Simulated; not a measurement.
**Run report: Mg12O13, geometry relaxation (part 2 of 2)**

Continued. System: Mg12O13 (slab, 25 atoms in the cell). Method: DFT PBE, scalar-relativistic, plane waves, PAW, PAW set soft_1, spin-polarised; cutoff 420 eV, 2×2×1 k-mesh, Fermi–Dirac smearing of 0.02 eV, collinear spins. The structure derives from an entry of the Crystallography Open Database. The input holds or restrains some coordinates. It belongs to a series of runs on one base structure; here: start relaxed.

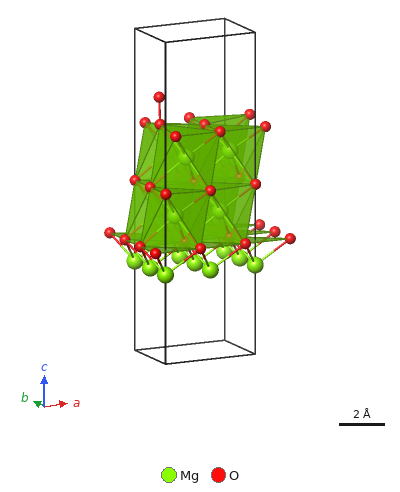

**Figure 1.** The geometry at step 4 of the log (polyhedral view of the cell of the calculation, with the vacuum cut short, seen slightly off an axis; polyhedra are completed across the faces of the cell).

**Output, continued**
```
--- Relaxed structure (6 steps of the walk, 6 accepted, 0 SCFs on fresh bases) ---
  F+E_penalty+E_count = -30473.04774237 eV   max|allowed force component| = 4.288e-2 eV/Å
  atoms:
    - { symbol: Mg, position: [0.0, 0.0, 0.05338969999999999] }
    - { symbol: O, position: [0.3333333, 0.8333332999999999, 0.11457649999999998] }
    - { symbol: Mg, position: [-2.7755575615628914e-17, 0.5, 0.05338969999999999] }
    - { symbol: O, position: [0.33333329999999994, 0.3333333, 0.11457649999999998] }
    - { symbol: Mg, position: [0.49999999999999994, 0.0, 0.05338969999999999] }
    - { symbol: O, position: [0.8333333, 0.8333332999999999, 0.11457649999999998] }
    - { symbol: Mg, position: [0.5, 0.5, 0.05338969999999999] }
    - { symbol: O, position: [0.8333333, 0.3333333, 0.11457649999999998] }
    - { symbol: Mg, position: [0.66762242431078, 0.664739510418202, 0.18827289149774845] }
    - { symbol: O, position: [0.002708394927280866, 0.5027640593017156, 0.25061336692573866] }
    - { symbol: Mg, position: [0.6676221619192075, 0.1676367180785921, 0.18826930244397921] }
    - { symbol: O, position: [0.0027045848207865666, -0.005476657618479108, 0.2506084509296142] }
    - { symbol: Mg, position: [0.16663654915180942, 0.6666763261373654, 0.18719923057417048] }
    - { symbol: O, position: [0.4944980553672058, 0.5027447085915928, 0.25059362769272286] }
    - { symbol: Mg, position: [0.16473236907800382, 0.1676336604380753, 0.18828986202036083] }
    - { symbol: O, position: [0.5000205257995355, -5.97243669035994e-6, 0.24646784688858214] }
    - { symbol: Mg, position: [0.33987417045286256, 0.32005638501677913, 0.3208095858816977] }
    - { symbol: O, position: [0.6618309462401487, 0.1621435286847365, 0.3808296726747311] }
    - { symbol: Mg, position: [0.33988374060273424, 0.8400391505182364, 0.3207879453353705] }
    - { symbol: O, position: [0.6617970278013874, 0.6760032541014426, 0.3808210120100069] }
    - { symbol: Mg, position: [0.8332234532780632, 0.3333749388600178, 0.3292576527668451] }
    - { symbol: O, position: [0.17586119209937226, 0.1620231192381038, 0.38080975481170265] }
    - { symbol: Mg, position: [0.8199810720425358, 0.8399903569560948, 0.3208745224729449] }
    - { symbol: O, position: [0.16643888502281423, 0.6667140946047894, 0.405112988309277] }
    - { symbol: O, position: [0.16471364303700625, 0.6675094847106608, 0.47012392720604385] }
```

**Trajectory as extended XYZ (Å, eV, eV/Å), 6 frames, from step=1 to step=6**
```
25
Lattice="5.6144 0.0000 0.0000 2.8072 4.8622 0.0000 0.0000 0.0000 18.7302" Properties=species:S:1:pos:R:3:forces:R:3 step=1 energy=-30469.95625
Mg    0.0000    0.0000    1.0000   -0.0001  -0.0073  -1.6547
O     4.2108    4.0519    2.1460   -0.0222  -0.0135  -1.2375
Mg    1.4036    2.4311    1.0000    0.0063   0.0037  -1.6546
O     2.8072    1.6207    2.1460    0.0007   0.0259  -1.2376
Mg    2.8072    0.0000    1.0000    0.0001   0.0000  -1.6379
O     7.0180    4.0519    2.1460    0.0223  -0.0128  -1.2380
Mg    4.2108    2.4311    1.0000   -0.0063   0.0036  -1.6550
O     5.6144    1.6207    2.1460   -0.0009   0.0004  -1.1083
Mg    5.6144    3.2415    3.2921    0.0018   0.1188   1.7769
O     1.4036    2.4311    4.4381    0.4425   0.2541  -1.6386
Mg    4.2108    0.8104    3.2921   -0.1022  -0.0608   1.7768
O     0.0000    0.0000    4.4381    0.0016  -0.5118  -1.6360
Mg    2.8072    3.2415    3.2921   -0.0020   0.0008   1.5160
O     4.2108    2.4311    4.4381   -0.4503   0.2604  -1.6219
Mg    1.4036    0.8104    3.2921    0.1022  -0.0587   1.7775
O     2.8072    0.0000    4.4381    0.0006  -0.0003  -2.1358
Mg    2.8072    1.6207    5.5842   -0.0047  -1.5389   2.5960
O     4.2108    0.8104    6.7302   -0.1027  -0.0429  -0.2670
Mg    4.2108    4.0519    5.5842    1.3301   0.7728   2.6023
O     5.6144    3.2415    6.7302   -0.0170   0.1112  -0.2671
Mg    5.6144    1.6207    5.5842   -0.0018   0.0007   3.2755
O     1.4036    0.8104    6.7302    0.0981  -0.0601  -0.2684
Mg    7.0180    4.0519    5.5842   -1.3357   0.7705   2.5654
O     2.8072    3.2415    6.7302   -0.0943   0.0365   4.5411
O     2.7532    3.2626    8.0702    0.1342  -0.0524  -3.1624
25
Lattice="5.6144 0.0000 0.0000 2.8072 4.8622 0.0000 0.0000 0.0000 18.7302" Properties=species:S:1:pos:R:3:forces:R:3 step=2 energy=-30471.74283
Mg    0.0000    0.0000    1.0000   -0.0002  -0.0122  -1.3630
O     4.2108    4.0519    2.1460   -0.0203  -0.0125  -0.3837
Mg    1.4036    2.4311    1.0000    0.0105   0.0062  -1.3630
O     2.8072    1.6207    2.1460    0.0008   0.0238  -0.3837
Mg    2.8072    0.0000    1.0000    0.0002  -0.0001  -1.3296
O     7.0180    4.0519    2.1460    0.0201  -0.0115  -0.3840
Mg    4.2108    2.4311    1.0000   -0.0106   0.0061  -1.3633
O     5.6144    1.6207    2.1460   -0.0010   0.0004  -0.2151
Mg    5.6144    3.2392    3.3722    0.0006   0.0719   1.2089
O     1.4119    2.4358    4.5413    0.2239   0.1296  -1.0443
Mg    4.2128    0.8116    3.3722   -0.0621  -0.0365   1.2090
O     0.0001   -0.0096    4.5414   -0.0001  -0.2595  -1.0438
Mg    2.8072    3.2415    3.3673   -0.0006   0.0003   1.1299
O     4.2022    2.4361    4.5418   -0.2276   0.1316  -1.0387
Mg    1.4017    0.8115    3.3721    0.0619  -0.0357   1.2088
O     2.8073    0.0000    4.5146   -0.0002  -0.0001  -1.2985
Mg    2.8070    1.5959    5.7617   -0.0041  -1.0617   1.3364
O     4.2070    0.8087    6.9030   -0.0775  -0.0388  -0.3027
Mg    4.2323    4.0645    5.7617    0.9195   0.5323   1.3431
O     5.6139    3.2456    6.9031   -0.0060   0.0866  -0.3117
Mg    5.6143    1.6208    5.7710    0.0001   0.0025   2.0276
O     1.4069    0.8084    6.9033    0.0743  -0.0440  -0.3135
Mg    6.9969    4.0640    5.7615   -0.9246   0.5305   1.3155
O     2.8087    3.2409    6.9252   -0.0719   0.0278   3.3547
O     2.7569    3.2611    8.2203    0.0950  -0.0370  -1.9960
25
Lattice="5.6144 0.0000 0.0000 2.8072 4.8622 0.0000 0.0000 0.0000 18.7302" Properties=species:S:1:pos:R:3:forces:R:3 step=3 energy=-30472.66814
Mg    0.0000    0.0000    1.0000   -0.0004  -0.0197  -1.0446
O     4.2108    4.0519    2.1460   -0.0304  -0.0177   0.1809
Mg    1.4036    2.4311    1.0000    0.0170   0.0101  -1.0444
O     2.8072    1.6207    2.1460    0.0002   0.0350   0.1809
Mg    2.8072    0.0000    1.0000    0.0003  -0.0001  -1.0031
O     7.0180    4.0519    2.1460    0.0295  -0.0169   0.1804
Mg    4.2108    2.4311    1.0000   -0.0171   0.0098  -1.0451
O     5.6144    1.6207    2.1460   -0.0010   0.0004   0.3941
Mg    5.6142    3.2373    3.4471   -0.0011  -0.0399   0.2124
O     1.4194    2.4403    4.5940    0.0557   0.0333  -0.0130
Mg    4.2143    0.8126    3.4471    0.0340   0.0208   0.2124
O     0.0000   -0.0184    4.5941   -0.0023  -0.0641  -0.0125
Mg    2.8070    3.2416    3.4407    0.0001  -0.0001   0.2351
O     4.1941    2.4408    4.5948   -0.0551   0.0303  -0.0139
Mg    1.4000    0.8124    3.4469   -0.0347   0.0199   0.2121
O     2.8071    0.0000    4.5357    0.0005   0.0008  -0.0135
Mg    2.8065    1.5580    5.8882    0.0068  -0.1758   0.0719
O     4.1963    0.8026    6.9941    0.0238   0.0079   0.0904
Mg    4.2650    4.0837    5.8884    0.1511   0.0837   0.0720
O     5.6138    3.2578    6.9931    0.0060  -0.0260   0.0983
Mg    5.6140    1.6210    5.9256   -0.0070   0.0002   0.7146
O     1.4168    0.8026    6.9935   -0.0257   0.0159   0.1031
Mg    6.9640    4.0828    5.8874   -0.1568   0.0949   0.0646
O     2.8099    3.2404    7.1200   -0.0002   0.0000   0.6286
O     2.7609    3.2596    8.3488    0.0072  -0.0027   0.5394
25
Lattice="5.6144 0.0000 0.0000 2.8072 4.8622 0.0000 0.0000 0.0000 18.7302" Properties=species:S:1:pos:R:3:forces:R:3 step=4 energy=-30472.94263
Mg    0.0000    0.0000    1.0000   -0.0003  -0.0244  -0.8637
O     4.2108    4.0519    2.1460   -0.0393  -0.0226   0.4660
Mg    1.4036    2.4311    1.0000    0.0210   0.0124  -0.8636
O     2.8072    1.6207    2.1460   -0.0001   0.0450   0.4656
Mg    2.8072    0.0000    1.0000    0.0002  -0.0001  -0.8066
O     7.0180    4.0519    2.1460    0.0375  -0.0217   0.4650
Mg    4.2108    2.4311    1.0000   -0.0212   0.0122  -0.8643
O     5.6144    1.6207    2.1460   -0.0015   0.0006   0.7049
Mg    5.6140    3.2333    3.4905    0.0000   0.0118   0.0720
O     1.4215    2.4418    4.6518    0.0174   0.0089  -0.0027
Mg    4.2177    0.8147    3.4905   -0.0104  -0.0060   0.0713
O    -0.0004   -0.0210    4.6520    0.0019  -0.0198  -0.0026
Mg    2.8070    3.2416    3.4851   -0.0007   0.0003   0.0763
O     4.1917    2.4420    4.6526   -0.0157   0.0101  -0.0025
Mg    1.3963    0.8145    3.4903    0.0090  -0.0052   0.0725
O     2.8069    0.0001    4.5809   -0.0018   0.0000   0.0448
Mg    2.8065    1.5492    5.9659    0.0001   0.0814  -0.0172
O     4.1938    0.8005    7.0749   -0.0389  -0.0211   0.0397
Mg    4.2724    4.0882    5.9663   -0.0712  -0.0398  -0.0180
O     5.6145    3.2608    7.0745   -0.0013   0.0443   0.0440
Mg    5.6135    1.6211    6.0357   -0.0015  -0.0007   0.3051
O     1.4188    0.8017    7.0754    0.0397  -0.0230   0.0385
Mg    6.9561    4.0875    5.9645    0.0738  -0.0411  -0.0236
O     2.8108    3.2401    7.3152   -0.0222   0.0085   0.7147
O     2.7672    3.2571    8.5450    0.0256  -0.0100  -0.1167
25
Lattice="5.6144 0.0000 0.0000 2.8072 4.8622 0.0000 0.0000 0.0000 18.7302" Properties=species:S:1:pos:R:3:forces:R:3 step=5 energy=-30473.03573
Mg    0.0000    0.0000    1.0000   -0.0003  -0.0238  -0.8049
O     4.2108    4.0519    2.1460   -0.0452  -0.0260   0.5733
Mg    1.4036    2.4311    1.0000    0.0205   0.0121  -0.8048
O     2.8072    1.6207    2.1460   -0.0001   0.0518   0.5730
Mg    2.8072    0.0000    1.0000    0.0002  -0.0001  -0.7456
O     7.0180    4.0519    2.1460    0.0437  -0.0252   0.5726
Mg    4.2108    2.4311    1.0000   -0.0207   0.0119  -0.8053
O     5.6144    1.6207    2.1460   -0.0014   0.0005   0.8314
Mg    5.6141    3.2333    3.5067    0.0002   0.0236   0.0533
O     1.4214    2.4417    4.6738    0.0538   0.0309   0.0478
Mg    4.2177    0.8147    3.5067   -0.0204  -0.0121   0.0532
O    -0.0003   -0.0208    4.6739    0.0007  -0.0622   0.0476
Mg    2.8070    3.2416    3.5013   -0.0006   0.0003   0.0057
O     4.1921    2.4419    4.6744   -0.0529   0.0312   0.0474
Mg    1.3963    0.8145    3.5066    0.0196  -0.0114   0.0537
O     2.8069    0.0001    4.6012   -0.0005  -0.0003  -0.0066
Mg    2.8065    1.5555    5.9942    0.0021  -0.0184  -0.0114
O     4.1824    0.7940    7.1047    0.0174   0.0094   0.0202
Mg    4.2670    4.0850    5.9944    0.0162   0.0079  -0.0125
O     5.6144    3.2739    7.1045    0.0007  -0.0199   0.0223
Mg    5.6135    1.6211    6.0983   -0.0011   0.0001   0.1377
O     1.4303    0.7950    7.1050   -0.0163   0.0098   0.0237
Mg    6.9615    4.0843    5.9931   -0.0158   0.0100  -0.0114
O     2.8105    3.2402    7.5152   -0.0100   0.0039   0.1173
O     2.7796    3.2527    8.7343    0.0102  -0.0041   0.0188
25
Lattice="5.6144 0.0000 0.0000 2.8072 4.8622 0.0000 0.0000 0.0000 18.7302" Properties=species:S:1:pos:R:3:forces:R:3 step=6 energy=-30473.04774
Mg    0.0000    0.0000    1.0000    0.0003  -0.0128  -0.7417
O     4.2108    4.0519    2.1460   -0.0396  -0.0223   0.6565
Mg    1.4036    2.4311    1.0000    0.0111   0.0062  -0.7418
O     2.8072    1.6207    2.1460   -0.0007   0.0455   0.6564
Mg    2.8072    0.0000    1.0000   -0.0003   0.0001  -0.6686
O     7.0180    4.0519    2.1460    0.0392  -0.0228   0.6562
Mg    4.2108    2.4311    1.0000   -0.0112   0.0065  -0.7418
O     5.6144    1.6207    2.1460    0.0004  -0.0001   0.9440
Mg    5.6144    3.2321    3.5264    0.0005  -0.0019  -0.0394
O     1.4266    2.4446    4.6940   -0.0236  -0.0136   0.0329
Mg    4.2189    0.8151    3.5263    0.0017   0.0005  -0.0386
O    -0.0002   -0.0266    4.6939   -0.0002   0.0270   0.0330
Mg    2.8071    3.2415    3.5063   -0.0001   0.0001   0.0117
O     4.1876    2.4445    4.6937    0.0223  -0.0130   0.0336
Mg    1.3955    0.8151    3.5267   -0.0025   0.0015  -0.0429
O     2.8073    0.0000    4.6164   -0.0021   0.0008  -0.0131
Mg    2.8067    1.5562    6.0088    0.0022  -0.0253   0.0275
O     4.1710    0.7884    7.1330    0.0135   0.0075  -0.0258
Mg    4.2664    4.0845    6.0084    0.0219   0.0112   0.0288
O     5.6133    3.2869    7.1329    0.0004  -0.0154  -0.0246
Mg    5.6139    1.6209    6.1671   -0.0015   0.0001  -0.0304
O     1.4422    0.7878    7.1326   -0.0128   0.0075  -0.0252
Mg    6.9618    4.0842    6.0100   -0.0226   0.0141   0.0214
O     2.8061    3.2417    7.5878    0.0009   0.0001   0.0188
O     2.7986    3.2456    8.8055    0.0028  -0.0013   0.0130
```

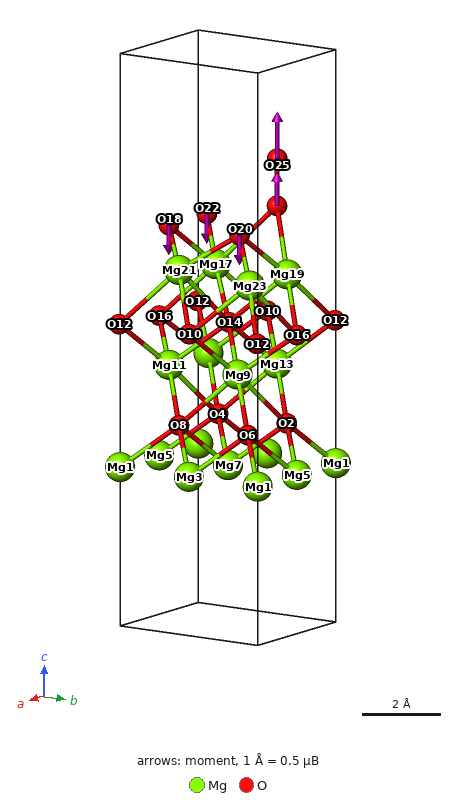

**Figure 2.** Magnetic moments of the sites as pink arrows (ball-and-stick view of the cell of the calculation, with the vacuum cut short, seen slightly off an axis; atoms are numbered from 1 in the order of the input); small moments hardly show. The run is collinear, so the axis drawn is arbitrary. Site moments: O25 (0.61 μB); O24 (0.45 μB); O18, O20, O22 (−0.39 μB). They are counted near the atoms and needn't add up to the moment of the cell.

The run was set up as follows.

**The input**
```yaml
crystal:
  lattice:
    - [5.614428, 0.0, 0.0]
    - [2.807214, 4.862237, 0.0]
    - [0.0, 0.0, 18.730201]
  atoms:
    - { symbol: Mg, position: [0.0, 0.0, 0.0533897] }
    - { symbol: O, position: [0.3333333, 0.8333333, 0.1145765] }
    - { symbol: Mg, position: [0.0, 0.5, 0.0533897] }
    - { symbol: O, position: [0.3333333, 0.3333333, 0.1145765] }
    - { symbol: Mg, position: [0.5, 0.0, 0.0533897] }
    - { symbol: O, position: [0.8333333, 0.8333333, 0.1145765] }
    - { symbol: Mg, position: [0.5, 0.5, 0.0533897] }
    - { symbol: O, position: [0.8333333, 0.3333333, 0.1145765] }
    - { symbol: Mg, position: [0.6666667, 0.6666667, 0.1757632] }
    - { symbol: O, position: [0.0, 0.5, 0.23695] }
    - { symbol: Mg, position: [0.6666667, 0.1666667, 0.1757632] }
    - { symbol: O, position: [0.0, 0.0, 0.23695] }
    - { symbol: Mg, position: [0.1666667, 0.6666667, 0.1757632] }
    - { symbol: O, position: [0.5, 0.5, 0.23695] }
    - { symbol: Mg, position: [0.1666667, 0.1666667, 0.1757632] }
    - { symbol: O, position: [0.5, 0.0, 0.23695] }
    - { symbol: Mg, position: [0.3333333, 0.3333333, 0.2981367] }
    - { symbol: O, position: [0.6666667, 0.1666667, 0.3593235] }
    - { symbol: Mg, position: [0.3333333, 0.8333333, 0.2981367] }
    - { symbol: O, position: [0.6666667, 0.6666667, 0.3593235] }
    - { symbol: Mg, position: [0.8333333, 0.3333333, 0.2981367] }
    - { symbol: O, position: [0.1666667, 0.1666667, 0.3593235] }
    - { symbol: Mg, position: [0.8333333, 0.8333333, 0.2981367] }
    - { symbol: O, position: [0.1666667, 0.6666667, 0.3593235] }
    - { symbol: O, position: [0.1548795, 0.6710035, 0.4308657], spin: 1.0 }
magnetization:
  spin_polarized: true
basis:
  ecutwfc: 420.0
kpoints:
  mp_grid: { grid: [2, 2, 1] }
hamiltonian:
  xc: pbe
  pseudopotentials: { kind: paw, paw: { folder: soft_1 } }
scf:
  occupations: { method: fermi_dirac, width: 0.02 }
  lower_state_search: "off"
relax:
  f_tol: 0.08
  max_steps: 25
  adjacent_minimum: "off"
  constraints: [{ sites: [0, 1, 2, 3, 4, 5, 6, 7] }]
```

Run as:
```bash
dft run input.yaml --threads 4 --pin off --max-ram 10240MiB --backend cpu --events-out ev --progress --plain --runs-dir out
```

**Summary**

```csv
quantity,value
outcome,converged under the restraints of the input
electrons treated,198
free energy,−30473.0477 eV
Fermi energy,0.872 eV
net moment of the cell,0.54 μB
integrated absolute moment,3.36 μB
final volume,511.31 Å³
"largest force (length of the vector) at the end, held atoms and coordinates included",0.944 eV/Å
hardware,"4 threads of AMD EPYC (Zen 3), 24 GiB of memory available, shared host"
wall time,49 s (CPU time 3 min)
peak memory,1.4 GiB
```

**Notes**

The k-point mesh may be coarse for a cell of this size, so the results may not be converged.
